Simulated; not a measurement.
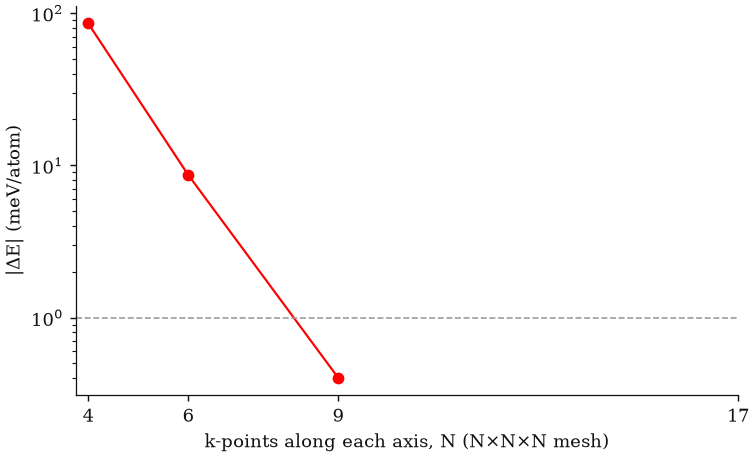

Convergence test: the k-point mesh is varied and all else is held.
System: BP (F-43m, 2 atoms in the cell).
Method: DFT, PBE, all-electron LAPW, scalar-relativistic; cutoff 309.36 eV, Fermi–Dirac smearing of 0.08 eV.
ΔE is the free energy less its value at the densest setting, 17×17×17.
Dashed lines or grey bands mark the tolerance: 1 meV/atom.

Q: What is enough for the free energy to 1 meV/atom?

A: The free energy is within 1 meV/atom of the densest setting's value from 9×9×9 on. It is off by 86 meV/atom at 4×4×4 and 8.7 meV/atom at 6×6×6 (always above it).

Run times: 4 timed runs behind this (inputs of 2 atoms) took 4.6 to 45 s of wall time each, on one thread (processor not recorded). The program was a development build.
